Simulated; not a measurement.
# Nudged elastic band of Al16O25 (part 3 of 3)

Continued. System: Al16O25 (defect cell, 41 atoms in the cell). Method: DFT PBE-D3(BJ), scalar-relativistic, plane waves, PAW, PAW set soft_1, spin-polarised; cutoff 420 eV, 2×2×2 k-mesh, Gaussian smearing of 0.05 eV, collinear spins. The structure derives from an entry of the Crystallography Open Database. One setting was made poor on purpose. It belongs to a series of runs on one base structure; here: band between the two ends.

Output, continued:
```
--- NEB band (4 images, 35 band iterations, 685 SCF iterations) ---
  forward barrier  = 0.000000 eV
  backward barrier = 2.057461 eV
  lagrangian_above_aufbau_ev (what the smearing adds, to first order; not taken off the barriers): saddle image -0.000000 eV, end points -0.000000 and +0.000000 eV
  energies are F+E_penalty+E_count in eV, relative to image 0
  image     s (Å)  Δ vs image 0  max|band force component| (eV/Å)     M (μB)  M_abs (μB)
  *   0    0.0000      0.000000                                 —    +2.0000      2.1107
      1    1.7658     -1.428917                          4.424e-3    +0.0000      0.0000
      2    3.5314     -1.200415                          4.164e-2    +0.0000      0.0000
      3    5.2968     -2.057461                                 —    +0.0000      0.0000
  highest-image geometry (image 0):
  cell:  # Å, volume = 338.7890 Å³
    - [-4.754, -2.744723, 4.327333]
    - [4.754, -2.744723, 4.327333]
    - [0.0, 5.489446, 4.327333]
  atoms:
    - { symbol: Al, position: [0.35484912, 0.35931833999999996, 0.35158196] }
    - { symbol: Al, position: [0.15069406999999999, 0.15221144999999997, 0.13948238999999998] }
    - { symbol: Al, position: [0.6528628999999998, 0.6465365099999999, 0.6507065699999999] }
    - { symbol: Al, position: [0.8553140399999997, 0.8506500599999998, 0.8538688099999999] }
    - { symbol: O, position: [0.41160233999999996, 0.5901325799999999, 0.7543171999999998] }
    - { symbol: O, position: [0.7508404299999999, 0.4011710799999999, 0.5982303699999999] }
    - { symbol: O, position: [0.6025285499999999, 0.7502643399999998, 0.40605054] }
    - { symbol: O, position: [0.5961729299999998, 0.4072666099999998, 0.24886644999999993] }
    - { symbol: O, position: [0.24885849000000002, 0.6099991299999998, 0.40182724] }
    - { symbol: O, position: [0.40548316999999995, 0.25078229999999996, 0.5932442499999999] }
    - { symbol: Al, position: [0.8565853699999998, 0.8576690399999998, 0.3544546499999999] }
    - { symbol: Al, position: [0.6510047899999998, 0.6520963199999998, 0.14866286] }
    - { symbol: Al, position: [0.15392457, 0.14356832, 0.6471739699999999] }
    - { symbol: Al, position: [0.35712294999999983, 0.34982409999999997, 0.8503184499999997] }
    - { symbol: O, position: [0.9089737799999998, 0.0955656399999999, 0.7529852599999999] }
    - { symbol: O, position: [0.28459164, 0.8923262299999999, 0.6179679699999998] }
    - { symbol: O, position: [0.09591719000000004, 0.2847673, 0.4059272399999999] }
    - { symbol: O, position: [0.07350877000000006, 0.9026713999999998, 0.17475739999999998] }
    - { symbol: O, position: [0.7409060799999998, 0.10097023999999993, 0.40088050999999997] }
    - { symbol: O, position: [0.9060044499999997, 0.7411670699999998, 0.5996815899999999] }
    - { symbol: Al, position: [0.8556881599999999, 0.3516313299999999, 0.8521630799999999] }
    - { symbol: Al, position: [0.6507526499999998, 0.14745600999999992, 0.6491058399999998] }
    - { symbol: Al, position: [0.14849418999999997, 0.6433712399999999, 0.14291927999999998] }
    - { symbol: Al, position: [0.3615948499999999, 0.8563389899999998, 0.3619663299999999] }
    - { symbol: O, position: [0.9034707599999998, 0.5993657499999998, 0.2497109] }
    - { symbol: O, position: [0.2545629999999999, 0.4032331199999999, 0.09550309999999992] }
    - { symbol: O, position: [0.10064171999999993, 0.7416469999999998, 0.8972226999999998] }
    - { symbol: O, position: [0.10124056999999997, 0.40062798999999993, 0.7523099899999999] }
    - { symbol: O, position: [0.7528890899999998, 0.5950752599999999, 0.9057109199999998] }
    - { symbol: O, position: [0.9040969099999998, 0.2538412499999999, 0.09904581999999995] }
    - { symbol: Al, position: [0.36282369000000003, 0.8499541499999999, 0.8616236] }
    - { symbol: Al, position: [0.15394743999999994, 0.6447956799999999, 0.6527605599999999] }
    - { symbol: Al, position: [0.6466443399999999, 0.1482387099999999, 0.14712967999999998] }
    - { symbol: Al, position: [0.8462793599999998, 0.35762703999999984, 0.35100049999999994] }
    - { symbol: O, position: [0.39850481999999987, 0.09921555999999995, 0.24981402999999994] }
    - { symbol: O, position: [0.7387880799999997, 0.9045160899999998, 0.09436955000000002] }
    - { symbol: O, position: [0.6005251699999999, 0.24883469999999985, 0.9029453499999996] }
    - { symbol: O, position: [0.6057710999999998, 0.9022218199999997, 0.7529166699999997] }
    - { symbol: O, position: [0.25907326999999997, 0.09858623999999999, 0.9006446899999998] }
    - { symbol: O, position: [0.40426403999999994, 0.7500552799999999, 0.10295181000000003] }
    - { symbol: O, position: [0.08506876999999999, -0.010072250000000033, 0.42687514999999987] }
```

The last band as extended XYZ (Å, eV, eV/Å):
```
41
Lattice="-4.7540 -2.7447 4.3273 4.7540 -2.7447 4.3273 0.0000 5.4894 4.3273" Properties=species:S:1:pos:R:3:forces:R:3 image=0 energy=-22846.86515
Al    0.0212   -0.0302    4.6119   -0.0017  -0.0155   0.0029
Al    0.0072   -0.0657    1.9144   -0.0109  -0.0008  -0.0228
Al   -0.0301    0.0055    8.4388   -0.0144  -0.0103   0.0084
Al   -0.0222    0.0049   11.0772   -0.0125   0.0138   0.0143
O     0.8487    1.3913    7.5990   -0.0001   0.0271  -0.0239
O    -1.6623    0.1220    7.5739    0.0014  -0.0024   0.0007
O     0.7023   -1.4840    7.6111   -0.0142  -0.0004  -0.0042
O    -0.8981   -1.3880    5.4191    0.0087  -0.0122   0.0143
O     1.7169   -0.1515    5.4554   -0.0059  -0.0087  -0.0090
O    -0.7354    1.4553    5.4070    0.0159   0.0012  -0.0007
Al    0.0052   -2.7594    8.9520   -0.0109  -0.0278   0.0093
Al    0.0052   -2.7606    6.2823   -0.0158   0.0075  -0.0008
Al   -0.0492    2.7361    4.0879   -0.0017   0.0122  -0.0236
Al   -0.0347    2.7274    6.7388    0.0018  -0.0075   0.0006
O    -3.8669    1.3763    7.6054    0.0048  -0.0023   0.0087
O     2.8892    0.1620    7.7671    0.0160  -0.0196  -0.0004
O     0.8978    1.1834    3.4039   -0.0168   0.0191  -0.0004
O     3.9418   -1.7200    4.9805   -0.0054   0.0158  -0.0269
O    -3.0423   -0.1101    5.3778   -0.0143   0.0132   0.0223
O    -0.7836   -1.2291    9.7229   -0.0067  -0.0140   0.0061
Al   -2.3963    1.3641    8.9121   -0.0009   0.0099   0.0059
Al   -2.3927    1.3724    6.2630   -0.0057  -0.0176  -0.0100
Al    2.3526   -1.3889    4.0451    0.0296  -0.0104  -0.0013
Al    2.3520   -1.3559    6.8368    0.0299   0.0075  -0.0075
O    -1.4457   -2.7541    7.5839    0.0041  -0.0164   0.0113
O     0.7068   -1.2812    3.2598    0.0214  -0.0031   0.0053
O     3.0473    2.6134    7.5274   -0.0032   0.0003  -0.0264
O     1.4233    2.7523    5.4272   -0.0158   0.0022   0.0153
O    -0.7502    1.2721    9.7524   -0.0082   0.0077   0.0094
O    -3.0913   -2.6345    5.4394    0.0028  -0.0114   0.0107
Al    2.3158    1.4011    8.9766    0.0070  -0.0007  -0.0020
Al    2.3335    1.3910    6.2811    0.0058   0.0127  -0.0044
Al   -2.3694   -1.3741    4.0764    0.0139   0.0097   0.0254
Al   -2.3231   -1.3776    6.7286    0.0098  -0.0099  -0.0181
O    -1.4228    0.0052    3.2348    0.0042  -0.0003   0.0022
O     0.7879   -3.9924    7.5195   -0.0163   0.0158  -0.0185
O    -1.6719    2.6254    7.5828    0.0047  -0.0001  -0.0002
O     1.4093   -0.0059    9.7837   -0.0015  -0.0093  -0.0039
O    -0.7630    3.9624    5.4451    0.0150  -0.0257   0.0143
O     1.6439   -2.6031    5.4406    0.0006   0.0258  -0.0103
O    -0.4523    2.1375    2.1718   -0.0146   0.0246   0.0278
41
Lattice="-4.7540 -2.7447 4.3273 4.7540 -2.7447 4.3273 0.0000 5.4894 4.3273" Properties=species:S:1:pos:R:3:forces:R:3 image=1 energy=-22848.29406
Al    0.0201   -0.0450    4.5873    0.0040  -0.0074  -0.0271
Al    0.0286   -0.0399    1.9279    0.0161   0.0194  -0.0040
Al    0.0205   -0.0212    8.3900    0.0301  -0.0121  -0.0316
Al   -0.0041   -0.0293   11.0540    0.0101  -0.0204  -0.0100
O     0.9165    1.3758    7.5835    0.0474  -0.0120  -0.0124
O    -1.6416    0.0896    7.5759    0.0150  -0.0164  -0.0085
O     0.7235   -1.5235    7.5569    0.0063  -0.0191  -0.0426
O    -0.9163   -1.4006    5.4143   -0.0085  -0.0050  -0.0170
O     1.6978   -0.1514    5.4504   -0.0091   0.0012  -0.0144
O    -0.6520    1.4088    5.5066    0.0602  -0.0291   0.0490
Al    0.0082   -2.7763    8.8971    0.0036  -0.0051  -0.0422
Al   -0.0509   -2.7880    6.2613   -0.0313  -0.0127  -0.0217
Al    0.0995    2.7012    4.1325    0.0957  -0.0208   0.0163
Al   -0.0182    2.7281    6.7742    0.0191   0.0005   0.0091
O    -3.8090    1.3516    7.5605    0.0367  -0.0147  -0.0287
O     3.2117    0.6767    7.5516    0.2069   0.2241  -0.1601
O     0.8363    1.1856    3.3003   -0.0375   0.0036  -0.0770
O     3.8613   -1.4751    5.3177   -0.0457   0.1479   0.1897
O    -3.0966   -0.1341    5.4031   -0.0276  -0.0069   0.0044
O    -0.7204   -1.2635    9.6933    0.0398  -0.0225  -0.0210
Al   -2.3471    1.3707    8.8740    0.0297   0.0048  -0.0315
Al   -2.3532    1.3492    6.2378    0.0301  -0.0064  -0.0284
Al    2.3971   -1.3386    4.0435    0.0286   0.0263  -0.0069
Al    2.2983   -1.5912    6.6317   -0.0255  -0.1212  -0.1186
O    -1.4366   -2.7397    7.5692    0.0023   0.0064  -0.0201
O     0.7418   -1.2885    3.2641    0.0274  -0.0028  -0.0086
O     3.0787    2.7574    7.4973    0.0230   0.0593  -0.0113
O     1.4605    2.7760    5.3950    0.0311   0.0100  -0.0238
O    -0.7124    1.2427    9.7149    0.0175  -0.0156  -0.0262
O    -3.0864   -2.6605    5.4124    0.0049  -0.0105  -0.0297
Al    2.3525    1.4231    8.9567    0.0249   0.0140  -0.0106
Al    2.3384    1.4356    6.1674    0.0097   0.0167  -0.0659
Al   -2.3809   -1.4167    4.0924   -0.0031  -0.0199  -0.0033
Al   -2.3511   -1.3805    6.7295   -0.0135   0.0024  -0.0113
O    -1.4393   -0.1512    3.1979   -0.0078  -0.0794  -0.0293
O     0.7493   -4.0316    7.5454   -0.0240  -0.0174   0.0127
O    -1.6543    2.6037    7.5829    0.0179  -0.0100  -0.0122
O     1.4933   -0.0251    9.7042    0.0349   0.0042  -0.0244
O    -0.7226    3.9609    5.4380    0.0299   0.0008  -0.0142
O     1.5827   -2.6569    5.3812   -0.0331  -0.0266  -0.0367
O    -1.3866    2.0284    3.3182   -0.6360  -0.0274   0.7499
41
Lattice="-4.7540 -2.7447 4.3273 4.7540 -2.7447 4.3273 0.0000 5.4894 4.3273" Properties=species:S:1:pos:R:3:forces:R:3 image=2 energy=-22848.06556
Al    0.0674   -0.0469    4.5166   -0.0580  -0.0023   0.1367
Al    0.0468   -0.0051    1.8609   -0.0147  -0.0468   0.1060
Al   -0.0038    0.0022    8.4315    0.0418  -0.0425  -0.0176
Al   -0.0193   -0.0434   11.1680    0.0324  -0.0246  -0.1048
O     0.9788    1.3503    7.6065   -0.1039   0.0254  -0.0457
O    -1.6216    0.1074    7.5357    0.0225  -0.0311   0.0511
O     0.6403   -1.4965    7.5050    0.0784  -0.0646   0.0950
O    -0.9044   -1.3887    5.3317   -0.0102  -0.0213   0.1520
O     1.7009   -0.1457    5.3903   -0.0136  -0.0159   0.1288
O    -0.5362    1.3949    5.4600   -0.2556   0.1439  -0.0865
Al    0.0180   -2.7503    8.8569   -0.0099  -0.0365   0.0814
Al   -0.0516   -2.7663    6.2264   -0.0403  -0.0677   0.0669
Al    0.1402    2.6770    4.1133   -0.0165  -0.0197   0.1211
Al    0.0823    2.7101    6.7276   -0.1442   0.0160   0.0820
O    -3.7982    1.3336    7.6014    0.0025   0.0047  -0.0237
O     3.4325   -0.1515    7.2839   -0.2363   1.1576   0.3893
O     0.7990    1.2167    3.1984    0.1169  -0.0863   0.1486
O     3.8696   -1.4420    5.2900   -0.0078  -0.0843   0.0272
O    -3.0671   -0.0656    5.3600   -0.0217  -0.0940   0.0754
O    -0.7067   -1.2922    9.7274   -0.0150   0.0303  -0.0212
Al   -2.3525    1.3768    8.8408    0.0081  -0.0195   0.0587
Al   -2.2972    1.4077    6.1714   -0.0089  -0.0858   0.1062
Al    2.4261   -1.3968    4.0477   -0.0347   0.0867  -0.0019
Al    2.3195   -1.4542    6.7014   -0.0828  -0.2673  -0.0813
O    -1.4766   -2.7702    7.5138    0.0479   0.0408   0.0903
O     0.7930   -1.2863    3.2051   -0.0748  -0.0128   0.1158
O     3.1173    2.4904    7.6204   -0.0645   0.3500  -0.1368
O     1.5440    2.7233    5.4091   -0.0751   0.0771   0.0190
O    -0.7723    1.2502    9.7353    0.0970  -0.0261  -0.0012
O    -3.0788   -2.6149    5.3362    0.0100  -0.0629   0.1391
Al    2.3510    1.4114    9.0517   -0.0249   0.0430  -0.0240
Al    2.4121    1.3275    6.2274   -0.1240   0.1400  -0.0559
Al   -2.3477   -1.3745    4.0278   -0.0356  -0.0874   0.1066
Al   -2.3426   -1.3543    6.6679   -0.0021  -0.0282   0.0975
O    -1.4235   -0.0243    3.1802   -0.0035  -0.1954   0.0744
O     0.7188   -3.9850    7.5858    0.0358  -0.0755  -0.0372
O    -1.5897    2.6264    7.5196   -0.0742  -0.0190   0.1282
O     1.3366    0.1276   10.0126    0.1813  -0.2114  -0.3313
O    -0.6657    3.9707    5.3861   -0.0542  -0.0196   0.1195
O     1.6218   -2.6133    5.4160   -0.0822  -0.0676  -0.0360
O    -2.2918    2.4430    4.2218    1.0146  -0.2998  -1.7121
41
Lattice="-4.7540 -2.7447 4.3273 4.7540 -2.7447 4.3273 0.0000 5.4894 4.3273" Properties=species:S:1:pos:R:3:forces:R:3 image=3 energy=-22848.92261
Al    0.0576   -0.0704    4.5011   -0.0095   0.0042  -0.0084
Al   -0.0087   -0.0114    1.8615    0.0036  -0.0022   0.0005
Al   -0.0214    0.0140    8.3863   -0.0018   0.0003   0.0043
Al   -0.0287    0.0446   11.0155   -0.0049  -0.0027  -0.0009
O     0.9664    1.4009    7.6341    0.0014   0.0008   0.0023
O    -1.7251    0.0807    7.6088    0.0038  -0.0016   0.0002
O     0.7395   -1.4540    7.5338   -0.0022  -0.0010  -0.0025
O    -0.9289   -1.3927    5.3410    0.0056   0.0016   0.0023
O     1.7127   -0.1384    5.3336   -0.0013  -0.0020   0.0015
O    -0.3425    1.1094    5.8871   -0.0034  -0.0029   0.0011
Al    0.0034   -2.7306    8.8557   -0.0008   0.0016  -0.0020
Al    0.0017   -2.7292    6.2121    0.0012  -0.0032  -0.0009
Al   -0.0226    2.7980    3.9723   -0.0063  -0.0004   0.0054
Al    0.0493    2.7565    6.7684   -0.0044   0.0054  -0.0064
O    -3.8570    1.4137    7.5356   -0.0017  -0.0004   0.0016
O     3.0989    0.1699    7.4337   -0.0049  -0.0016  -0.0078
O     0.7062    1.2559    3.2307    0.0030   0.0017   0.0014
O     3.8617   -1.3815    5.3579   -0.0032  -0.0016   0.0007
O    -3.1283   -0.1234    5.3991    0.0042   0.0011   0.0005
O    -0.7289   -1.2475    9.6890   -0.0016   0.0012  -0.0044
Al   -2.3911    1.3646    8.8789   -0.0010   0.0020  -0.0018
Al   -2.4754    1.3914    6.2397    0.0032   0.0015   0.0004
Al    2.4214   -1.3703    4.0520    0.0023  -0.0014  -0.0036
Al    2.3913   -1.3790    6.6807    0.0033   0.0046   0.0055
O    -1.4447   -2.7316    7.5268    0.0015   0.0017  -0.0021
O     0.7671   -1.2561    3.2049    0.0000  -0.0021  -0.0018
O     3.1100    2.6518    7.5336    0.0010   0.0034   0.0015
O     1.4204    2.7461    5.3784    0.0029  -0.0004   0.0011
O    -0.7584    1.2863    9.7093   -0.0034  -0.0005  -0.0013
O    -3.1119   -2.6352    5.3702   -0.0016  -0.0023  -0.0006
Al    2.3724    1.3755    8.8805    0.0075  -0.0069   0.0012
Al    2.3734    1.3750    6.1869    0.0017   0.0023   0.0030
Al   -2.3796   -1.3811    4.0355   -0.0002  -0.0006   0.0033
Al   -2.3923   -1.3740    6.7041   -0.0023  -0.0030   0.0001
O    -1.4537   -0.0763    3.1305    0.0014  -0.0012   0.0029
O     0.7249   -3.9842    7.5407    0.0006   0.0026   0.0019
O    -1.6510    2.6174    7.5095   -0.0003  -0.0037   0.0014
O     1.3926    0.0461    9.7340   -0.0028   0.0016  -0.0020
O    -0.7179    3.9799    5.3617    0.0029   0.0006   0.0006
O     1.6523   -2.6225    5.3786   -0.0003   0.0010  -0.0002
O    -1.2538    1.6333    4.8534    0.0070   0.0028   0.0017
```

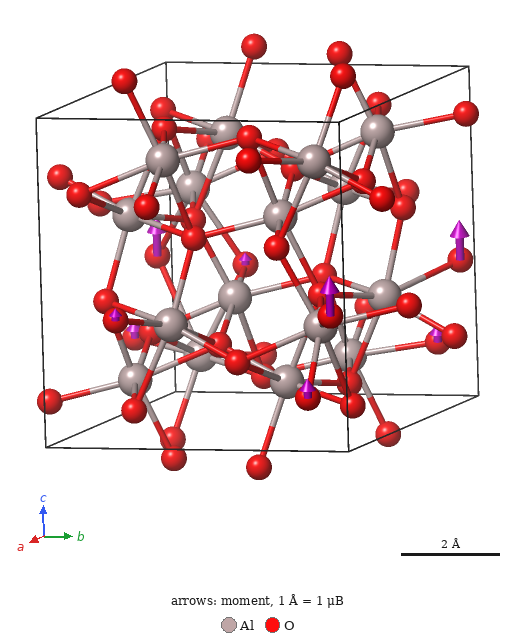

Figure 1. Magnetic moments of the sites as pink arrows (ball-and-stick view of the cell of the calculation, seen slightly off an axis; bonded neighbours outside the cell are drawn too); small moments hardly show. The run is collinear, so the axis drawn is arbitrary. Site moments: O41 (0.85 μB); O18 (0.41 μB); O17 (0.26 μB); O16 (0.13 μB). They are counted near the atoms and needn't add up to the moment of the cell. Atoms are counted from 1 in the order of the input.

Key numbers:

```csv
quantity,value
outcome,converged
"highest image above the start",0.000 eV
"highest image above the end",2.058 eV
electrons treated,198
hardware,"4 threads of AMD EPYC (Zen 3), 24 GiB of memory available, shared host"
wall time,15 min (CPU time 53 min)
peak memory,2.5 GiB
```

Remarks:

Warnings of the run: starting moments were lost or changed. A deliberately poor setting: no climbing. Whether the highest image is a saddle point, and of what order, was not checked.
